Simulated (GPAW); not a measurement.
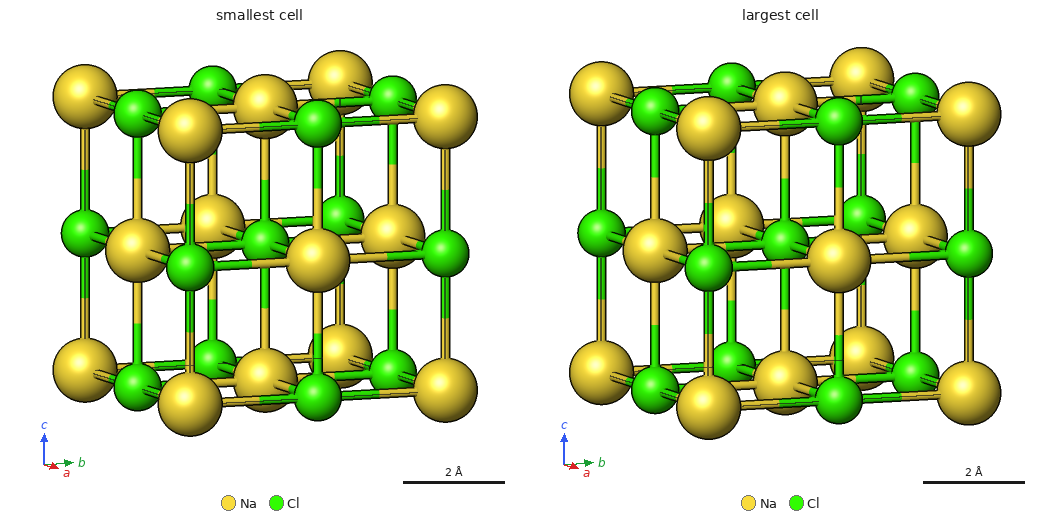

NaCl, rock salt (NaCl type), space group Fm-3m (No. 225), relaxed (cell and atoms, zero pressure) with five choices of dispersion term on top of PBEsol; the smallest and the largest of the relaxed conventional cells are drawn to one scale (sticks follow a distance rule). The start was a structure listed in the Materials Project.

Alike in all runs: GPAW 26.7.0; functional PBEsol; potentials PAW data sets generated in the run's folder for this functional; cutoff 800 eV; k mesh 8 × 8 × 8 on the run's cell of 2 atoms; occupations fermi-dirac, width 0.05 eV; no spin polarisation; no spin-orbit coupling.

| level | volume (Å³/atom) | a (Å) | gap (eV) |
| --- | --- | --- | --- |
| none | 22.01 | 5.605 | 5.01 |
| D3(BJ) | 20.78 | 5.498 | 5.24 |
| D3(BJ)-ATM | 20.94 | 5.513 | 5.20 |
| D3 | ? | ? | ? |
| D4 | 21.67 | 5.576 | 5.07 |

### What does D3 give?

Volume 21.57 Å³/atom; a 5.567 Å; gap 5.09 eV. That is between D3(BJ)-ATM and D4 in volume.

### Order the levels by the relaxed volume, smallest first.

D3(BJ) (20.78 Å³/atom), D3(BJ)-ATM (20.94 Å³/atom), D3 (21.57 Å³/atom), D4 (21.67 Å³/atom), none (22.01 Å³/atom). Rows within a few tenths of a per cent can't be told apart.

Gaps are the least found among the computed k-points, which can miss the band edges.

Caveat: the grids may change between steps.

Run times: 5 timed runs behind this (inputs of 2 atoms) took 40 to 79 s of wall time each (median 44 s), on one thread of Arm Neoverse V2. Among them: PBEsol+D3 cell relaxation, 40 s; PBEsol cell relaxation, 41 s; PBEsol+D3(BJ) cell relaxation, 44 s; PBEsol+D4 cell relaxation, 79 s. Each time covers all that its run computed. The hosts were shared with other jobs.
